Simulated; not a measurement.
**Sr3Ti2O7: a changed input and its effect**

System: Sr3Ti2O7 (I4/mmm, 12 atoms in the cell).
Method of the first run: DFT PBE, scalar-relativistic, plane waves, PAW, no spin polarisation.

The structure derives from an entry of the Crystallography Open Database. Text and figures count atoms from 1; the logs count them from 0 in places.

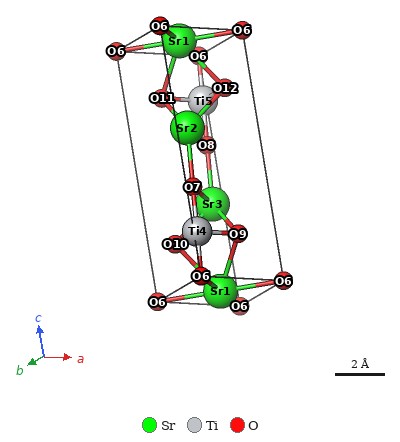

The input geometry (ball-and-stick view of the cell of the calculation, seen at an oblique angle; atoms are numbered from 1 in the order of the input).

**The input, the first run**
```yaml
crystal:
  lattice:
    - [0.0, -3.899, 0.0]
    - [3.899, 0.0, 0.0]
    - [-1.9495, 1.9495, 10.199995]
  atoms:
    - { symbol: Sr, position: [0.5, 0.5, 0.0] }
    - { symbol: Sr, position: [0.315, 0.315, 0.63] }
    - { symbol: Sr, position: [0.685, 0.685, 0.37] }
    - { symbol: Ti, position: [0.095, 0.095, 0.19] }
    - { symbol: Ti, position: [0.905, 0.905, 0.81] }
    - { symbol: O, position: [0.0, 0.0, 0.0] }
    - { symbol: O, position: [0.19, 0.19, 0.38] }
    - { symbol: O, position: [0.81, 0.81, 0.62] }
    - { symbol: O, position: [0.595, 0.095, 0.19] }
    - { symbol: O, position: [0.095, 0.595, 0.19] }
    - { symbol: O, position: [0.405, 0.905, 0.81] }
    - { symbol: O, position: [0.905, 0.405, 0.81] }
basis:
  ecutwfc: 500
  fft_grid_basis: typed
kpoints:
  mp_grid: { grid: [8, 8, 8] }
hamiltonian:
  xc: pbe
scf:
  occupations: { method: gaussian, width: 0.05 }
output:
  forces: true
  stress: true
  eigenvalues: true
  bader: true
  write_density: true
  volumetric_format: npy
  elf: true
```

Command:
```bash
dft run input.yaml --threads 2 --pin off --max-ram 4096MiB --backend cpu --events-out ev --progress --plain --runs-dir out
```

Hardware: 2 threads of Intel Xeon @ 2.50GHz (Skylake/Cascade Lake), 32 GiB of memory available, shared host.

**Output, shortened to warnings, some set-up lines, iterations and results (the first run)**
```
Basis set: ecut = 500 eV, 3885 PW (Γ), exchange–correlation on 60×60×160 points (8 copies of the dense FFT grid, shifted against one another)
Symmetry: 16 space group operations
k-points: 59 of 512
Initial density: superposition of atomic densities (neutral atoms: chi_scale 0, normalization atom), corrected by the library's trained network
[...]
SCF iter   1: F=—  HF=-19623.739962 eV  |F-HF|=—  |Δ(HF+E_count)|=         —  Δρ=1.89e-3  dr2=2.27e-3  ethr=1.77e-3  ⟨swp⟩=8.6  Hψ=17120  notcnv=0  defer=44
SCF iter   2: F=—  HF=-19623.741677 eV  |F-HF|=—  |Δ(HF+E_count)|=   1.71e-3  Δρ=9.86e-4  dr2=8.41e-4  ethr=2.37e-6  ⟨swp⟩=3.1  Hψ=7707  notcnv=0  defer=106
SCF iter   3: F=—  HF=-19623.741862 eV  |F-HF|=—  |Δ(HF+E_count)|=   1.85e-4  Δρ=4.98e-4  dr2=2.11e-4  ethr=8.76e-7  ⟨swp⟩=2.0  Hψ=4417  notcnv=0  defer=106
SCF iter   4: F=—  HF=-19623.741948 eV  |F-HF|=—  |Δ(HF+E_count)|=   8.57e-5  Δρ=2.67e-4  dr2=5.53e-5  ethr=2.20e-7  ⟨swp⟩=2.0  Hψ=5340  notcnv=0  defer=106
SCF iter   5: F=—  HF=-19623.742002 eV  |F-HF|=—  |Δ(HF+E_count)|=   5.41e-5  Δρ=6.69e-5  dr2=6.13e-6  ethr=5.76e-8  ⟨swp⟩=2.1  Hψ=5180  notcnv=0  defer=106
SCF iter   6: F=—  HF=-19623.742004 eV  |F-HF|=—  |Δ(HF+E_count)|=   2.48e-6  Δρ=3.82e-5  dr2=2.39e-6  ethr=6.39e-9  ⟨swp⟩=2.0  Hψ=4377  notcnv=0  defer=106
SCF iter   7: F=—  HF=-19623.742005 eV  |F-HF|=—  |Δ(HF+E_count)|=   4.90e-7  Δρ=1.08e-5  dr2=3.01e-7  ethr=2.49e-9  ⟨swp⟩=2.0  Hψ=5071  notcnv=0  defer=106
SCF iter   8: F=-19623.742005 eV  HF=-19623.742005 eV  |F-HF|=2.16e-8  |Δ(HF+E_count)|=   2.38e-7  Δρ=6.63e-6  dr2=7.12e-8  ethr=1.04e-10  ⟨swp⟩=13.2  Hψ=17931  notcnv=0
SCF 1 converged in 8 iterations: F = -19623.742005 eV  dr2 = 7.12e-8
SCF converged after 8 iterations
Free energy (F): -19623.742005 eV
Harris-Foulkes:  -19623.742005 eV  (|F-HF|=2.16e-8)
Internal energy: -19623.742005 eV  (E = F + TS)
E sigma→0 (E₀):  -19623.742005 eV
Fermi energy:    10.405798 eV
--- Per-component energies (eV) ---
  E_band       = -490.386983
  E_kinetic    = 2520.235844
  E_local      = -6604.018469  (includes V_loc(G=0)·N_el)
  E_nonlocal   = 947.164107
  E_hartree    = 2377.929561
  E_xc         = -1242.705830
  E_vxc        = -1404.237249  (∫ρ·V_xc dr)
  E_paw        = -11280.508445  (= ΣΔE_a)
  E_vpaw       = -705.394358  (= ΣTr[D̂ρ^β])
  E_aug_tail   = 0.007801  (compensation charges beyond the density's cutoff)
  E_ewald      = -6341.846575
  E_smearing   = -0.000000  (= −TS)
  E_closure    = -0.000000  (closes the sum)
  Σ components = -19623.742005   (vs F -19623.742005, Δ=0.00e0)
--- Forces (eV/Å), atoms counted from 1 ---
  atom   1  Sr    -0.00000000     0.00000000    -0.00000000
  atom   2  Sr     0.00000000     0.00000000     0.28382135
  atom   3  Sr    -0.00000000     0.00000000    -0.28382135
  atom   4  Ti     0.00000000    -0.00000000     0.58774031
  atom   5  Ti    -0.00000000    -0.00000000    -0.58774031
  atom   6  O     -0.00000000     0.00000000     0.00000000
  atom   7  O      0.00000000     0.00000000     1.06283422
  atom   8  O      0.00000000     0.00000000    -1.06283422
  atom   9  O     -0.00000000     0.00000000    -0.11765098
  atom  10  O      0.00000000     0.00000000    -0.11765098
  atom  11  O      0.00000000     0.00000000     0.11765098
  atom  12  O     -0.00000000     0.00000000     0.11765098
  max |Σ_I F_I| component: 1.39e-17 eV/Å
--- Stress (GPa, compression-positive) ---
        3.799588      -0.000000       0.000000
       -0.000000       3.799588      -0.000000
        0.000000      -0.000000       5.698307
  P = ⅓ Tr σ = 4.4325 GPa (44.325 kbar)
--- Bader charges: 12 sites ---
  site symbol  charge [e]  shift [e]
     0     Sr      1.5881     0.0000
     1     Sr      1.5535     0.0000
     2     Sr      1.5535     0.0000
     3     Ti      2.2325     0.0043
     4     Ti      2.2325     0.0043
     5      O     -1.2811     0.0015
     6      O     -1.3636     0.0008
     7      O     -1.3636     0.0008
     8      O     -1.2879     0.0013
     9      O     -1.2879     0.0013
    10      O     -1.2879     0.0013
    11      O     -1.2879     0.0013
  estimated error of the sums over rays = 4.8e-4 e
```

The second run used a changed input.

**The two runs side by side**

```csv
quantity,the first run,the second run
outcome,converged,converged
free energy per atom (eV),−1635.3118,−1635.3121
gap on the mesh (eV),2.06,2.01
pressure (GPa),4.43,4.58
largest force (eV/Å),1.063,1.044
SCF iterations,8,8
irreducible k-points,59,260
plane waves at Γ,3885,3885
wall time (shared host),93 s,3.3 min
```

What was changed in the input?

The change (lines with − go, lines with + come):
```diff
-    - { symbol: Sr, position: [0.315, 0.315, 0.63] }
+    - { symbol: Sr, position: [0.3146428122, 0.3203375206, 0.6346531846] }
-  elf: true
```

With the same functional and potentials, the second run lies 0.23 meV per atom lower. The gap on the mesh goes from 2.06 to 2.01 eV. The number of SCF iterations is the same. The irreducible k-points go from 59 to 260. On the same kind of shared host the second run took about 2.1 times as long.

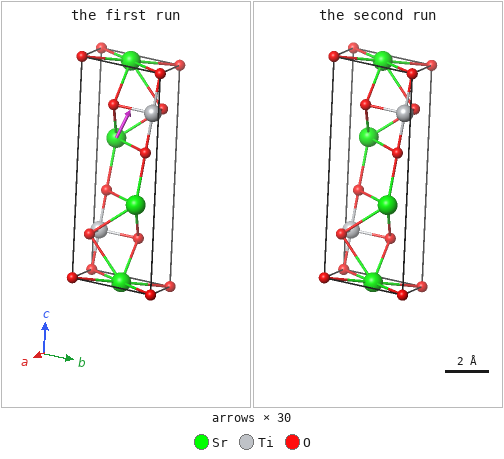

The two input geometries at one scale (ball-and-stick view of the cell of the calculation, seen slightly off an axis). The pink arrows on the first give the shifts of the atoms relative to the cell, magnified 30 times. A Sr atom moves most: 0.050 Å. O and Ti stay in place. The cell doesn't change. Among the contacts that change: O–Sr 2.550 → 2.598 Å, O–Sr 2.678 → 2.638 Å, O–Sr 2.759 → 2.777 Å, O–Sr 2.759 → 2.745 Å.

**Output, shortened to warnings, some set-up lines, iterations and results (the second run)**
```
Basis set: ecut = 500 eV, 3885 PW (Γ), exchange–correlation on 60×60×160 points (8 copies of the dense FFT grid, shifted against one another)
Symmetry: 1 space group operations
k-points: 260 of 512 (time reversal used)
Initial density: superposition of atomic densities (neutral atoms: chi_scale 0, normalization atom), corrected by the library's trained network
[...]
SCF iter   1: F=—  HF=-19623.742825 eV  |F-HF|=—  |Δ(HF+E_count)|=         —  Δρ=1.92e-3  dr2=2.38e-3  ethr=1.77e-3  ⟨swp⟩=8.9  Hψ=76231  notcnv=0  defer=236
SCF iter   2: F=—  HF=-19623.744351 eV  |F-HF|=—  |Δ(HF+E_count)|=   1.53e-3  Δρ=9.69e-4  dr2=7.09e-4  ethr=2.48e-6  ⟨swp⟩=3.1  Hψ=33473  notcnv=0  defer=518
SCF iter   3: F=—  HF=-19623.744576 eV  |F-HF|=—  |Δ(HF+E_count)|=   2.25e-4  Δρ=4.96e-4  dr2=1.74e-4  ethr=7.39e-7  ⟨swp⟩=2.0  Hψ=20209  notcnv=0  defer=1
SCF iter   4: F=—  HF=-19623.744660 eV  |F-HF|=—  |Δ(HF+E_count)|=   8.42e-5  Δρ=2.48e-4  dr2=4.65e-5  ethr=1.81e-7  ⟨swp⟩=2.0  Hψ=23455  notcnv=0  defer=1
SCF iter   5: F=—  HF=-19623.744741 eV  |F-HF|=—  |Δ(HF+E_count)|=   8.07e-5  Δρ=6.37e-5  dr2=5.13e-6  ethr=4.84e-8  ⟨swp⟩=2.0  Hψ=22631  notcnv=0  defer=1
SCF iter   6: F=—  HF=-19623.744744 eV  |F-HF|=—  |Δ(HF+E_count)|=   3.12e-6  Δρ=3.45e-5  dr2=2.05e-6  ethr=5.35e-9  ⟨swp⟩=2.0  Hψ=19426  notcnv=0  defer=1
SCF iter   7: F=—  HF=-19623.744745 eV  |F-HF|=—  |Δ(HF+E_count)|=   6.89e-7  Δρ=1.00e-5  dr2=2.88e-7  ethr=2.13e-9  ⟨swp⟩=2.0  Hψ=22388  notcnv=0  defer=1
SCF iter   8: F=-19623.744745 eV  HF=-19623.744745 eV  |F-HF|=3.03e-8  |Δ(HF+E_count)|=   2.42e-7  Δρ=6.82e-6  dr2=7.88e-8  ethr=1.04e-10  ⟨swp⟩=10.0  Hψ=64482  notcnv=0
SCF 1 converged in 8 iterations: F = -19623.744745 eV  dr2 = 7.88e-8
SCF converged after 8 iterations
Free energy (F): -19623.744745 eV
Harris-Foulkes:  -19623.744745 eV  (|F-HF|=3.03e-8)
Internal energy: -19623.744745 eV  (E = F + TS)
E sigma→0 (E₀):  -19623.744745 eV
Fermi energy:    10.368492 eV
--- Per-component energies (eV) ---
  E_band       = -491.279455
  E_kinetic    = 2520.525594
  E_local      = -6639.720049  (includes V_loc(G=0)·N_el)
  E_nonlocal   = 947.229865
  E_hartree    = 2395.245450
  E_xc         = -1242.785345
  E_vxc        = -1404.345732  (∫ρ·V_xc dr)
  E_paw        = -11280.557441  (= ΣΔE_a)
  E_vpaw       = -705.462449  (= ΣTr[D̂ρ^β])
  E_aug_tail   = 0.007801  (compensation charges beyond the density's cutoff)
  E_ewald      = -6323.690620
  E_smearing   = -0.000000  (= −TS)
  E_closure    = -0.000000  (closes the sum)
  Σ components = -19623.744745   (vs F -19623.744745, Δ=0.00e0)
--- Forces (eV/Å), atoms counted from 1 ---
  atom   1  Sr    -0.00076302    -0.00068011     0.11733034
  atom   2  Sr    -0.04533681    -0.04041274    -0.14847883
  atom   3  Sr     0.00647928     0.00577549    -0.21228087
  atom   4  Ti    -0.00028386    -0.00025305     0.78817208
  atom   5  Ti     0.02429529     0.02165663    -0.55110938
  atom   6  O      0.00044703     0.00039849    -0.12219572
  atom   7  O      0.00484588     0.00431939     1.04419302
  atom   8  O     -0.00423583    -0.00377361    -0.86968464
  atom   9  O     -0.00002518     0.00019851    -0.17224124
  atom  10  O      0.00022291    -0.00002234    -0.17223879
  atom  11  O      0.00577120     0.00765155     0.14929265
  atom  12  O      0.00858415     0.00514276     0.14923599
  max |Σ_I F_I| component: 5.40e-6 eV/Å
--- Stress (GPa, compression-positive) ---
        4.031944       0.001962       0.038500
        0.001962       4.031973       0.034316
        0.038500       0.034316       5.666926
  P = ⅓ Tr σ = 4.5769 GPa (45.769 kbar)
--- Bader charges: 12 sites ---
  site symbol  charge [e]  shift [e]
     0     Sr      1.5875     0.0000
     1     Sr      1.5535     0.0000
     2     Sr      1.5565     0.0000
     3     Ti      2.2320     0.0043
     4     Ti      2.2291     0.0043
     5      O     -1.2819     0.0015
     6      O     -1.3609     0.0009
     7      O     -1.3594     0.0008
     8      O     -1.2883     0.0013
     9      O     -1.2883     0.0013
    10      O     -1.2899     0.0013
    11      O     -1.2900     0.0013
  estimated error of the sums over rays = 5.0e-4 e
```
